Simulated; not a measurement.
Consider Al₂O₃.

```
CELL_PARAMETERS angstrom
3.01748 0.00000 0.00000
-1.50874 2.61322 0.00000
0.00000 0.00000 7.57464
ATOMIC_POSITIONS crystal
Al 0.00000 0.00000 0.27795
Al 0.00000 0.00000 0.72205
O 0.33333 0.66667 0.19945
O 0.66667 0.33333 0.80055
O 0.00000 0.00000 0.50000
```

Space group P-3m1; a structure from a database of computed crystals, not necessarily the ambient phase; not relaxed (largest force 0.4 eV/Å); computed pressure about −6 GPa in this cell.

Level of theory: DFT r2SCAN, scalar-relativistic, plane waves, PAW.

What will maps of the valence pseudo-density and electron localisation function show?

Al–O (1.68 Å): ρ is about 0.91 e/Å³ halfway; the ELF peaks at about 0.85 in the valence shell of O, 0.7 Å from its nucleus, and is about 0.80 at the midpoint.

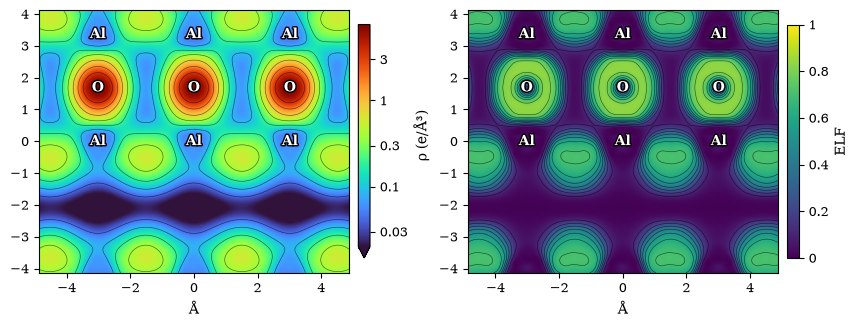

Computed valence pseudo-density and electron localisation function on the (100) plane of the conventional cell, in this order. Atoms just off the plane (O, 0.9 Å away) can leave unmarked features too.

In a PAW calculation such maps are meaningful between the atoms, not at the nuclei.

Timing: a run of the r2SCAN single point behind this (5 atoms in its input) needed 7.2 s on one thread of virtual AMD Turin (Zen 5), with a peak memory of 0.54 GiB. Launch command: `dft run input.yaml --threads 1 --pin off --max-ram 2560MiB --backend cpu --events-out ev --progress --plain --runs-dir out`. The host was shared, and the program was a development build.
